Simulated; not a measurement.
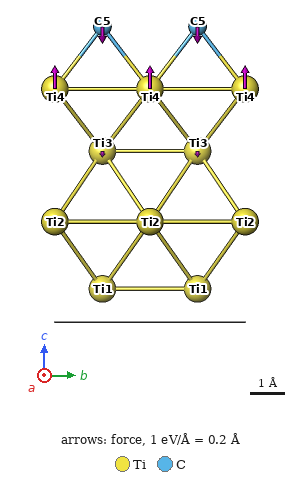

Starting geometry of a slab of composition Ti4C (cut from the Fm-3m phase) with the computed forces as purple arrows. The picture is a ball-and-stick view of the 2 × 2 repeat of the cell, outlined in the plane, without the vacuum, seen along the a axis.

Case: C put at a bridge Ti-Ti site. The slab is the (1 0 0) face of Ti with C on it. 2 atoms are held fixed.

The calculation used an electronic-structure code, DFT PBEsol, scalar-relativistic, plane waves, PAW. Set-up: plane-wave cutoff 420 eV; k-point mesh 10 × 10 × 1; occupations gaussian; smearing width 0.1 eV; no spin polarisation; dipole correction; atoms relaxed in a fixed cell; force threshold 0.03 eV/Å; at most 70 steps.

Question: What follows when this structure is relaxed?

Answer: It isn't relaxed: the largest force vector, on Ti4, is 3.61 eV/Å. The atoms end up moving mostly along the starting forces (cosine between the two patterns 0.89). C5 moves most: 0.44 Å along the normal (−c). Largest moves by element: C 0.44 Å, Ti 0.21 Å. The cell stays as it was. Near-neighbour distances that change, for instance: Ti4–C5 2.364 → 1.893 Å, Ti3–Ti4 2.760 → 3.011 Å, Ti2–Ti3 2.940 → 2.837 Å. Among the angles between lasting bonds that change: Ti4–C5–Ti4 74.7° → 98.5°. After 4 accepted moves (5 points after the start) the energy has fallen by 1.419 eV per cell of the calculation. Largest force component left free by the constraints: 3.6 eV/Å at the start, 0.018 eV/Å at the end. 1 step only repeated the SCF at the same geometry. The run may lie on a higher electronic state than the lowest, so the end point isn't shown to be the ground-state structure.

Limits of the set-up: the periodic images lie only 2.9 Å apart, so the values are limited by the cell's size.

Timing: the PBEsol relaxation behind this (5 atoms in its input) took 2.4 min on one thread of Intel Xeon Platinum 8375C (Ice Lake), with a peak memory of 0.56 GiB. Launch command: `dft run input.yaml --threads 1 --pin off --max-ram 2560MiB --backend cpu --events-out ev --progress --plain --runs-dir out`. The host was shared with other jobs. The program was a development build.
